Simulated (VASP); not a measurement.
System: NiAs-type PtSn, space group P6_3/mmc (No. 194), 4 atoms in the cell.

```xyz
4
Lattice="4.1014 0.0000 0.0000 -2.0507 3.5519 0.0000 0.0000 0.0000 5.4405" Properties=species:S:1:pos:R:3 pbc="T T T"
Sn    0.0000    2.3679    1.3601
Sn    2.0507    1.1840    4.0804
Pt    0.0000    0.0000    0.0000
Pt    0.0000    0.0000    2.7203
```

Method: PBE, VASP PAW PBE potentials, release 64 (Sn_d, Pt), no spin polarisation, no spin-orbit coupling, 9×9×6 k mesh in the self-consistent step, 520 eV cutoff, Fermi-Dirac smearing of 0.08 eV (VASP).

Predict the main features of the density of states.

It is a metal. The density of states at the Fermi level is about 1.5 per eV and cell (mean within 0.25 eV), or 0.37 per atom. By projected weight, the states within 0.3 eV of the Fermi level are Pt d (45 %), Sn p (25 %) and Pt p (16 %). The tallest peak in the window is at −3.2 eV; by projected weight it is Pt d (88 %).

The density of states was taken on a 14×14×9 mesh with the tetrahedron method. Spin-orbit coupling is left out, which matters for Pt and Sn.

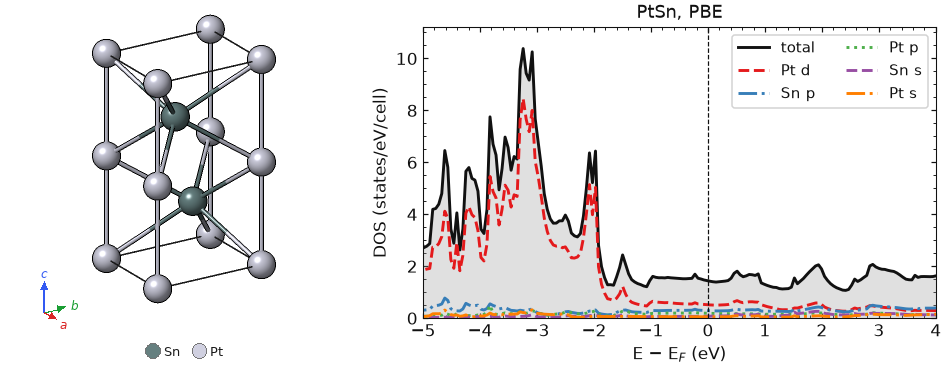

Density of states, beside the structure. Energies are counted from the Fermi level. The partial curves are projected inside the PAW spheres; the rest of the total lies in parts that aren't drawn and between the spheres.

Time and hardware: the VASP run behind this (4 atoms in its input) took 2.5 min (wall time) on one MPI rank of Intel Xeon 6975P-C (Granite Rapids). Launch command: `mpirun -np 1 vasp_std > vasp.out`. The host was shared, so the time is rough.
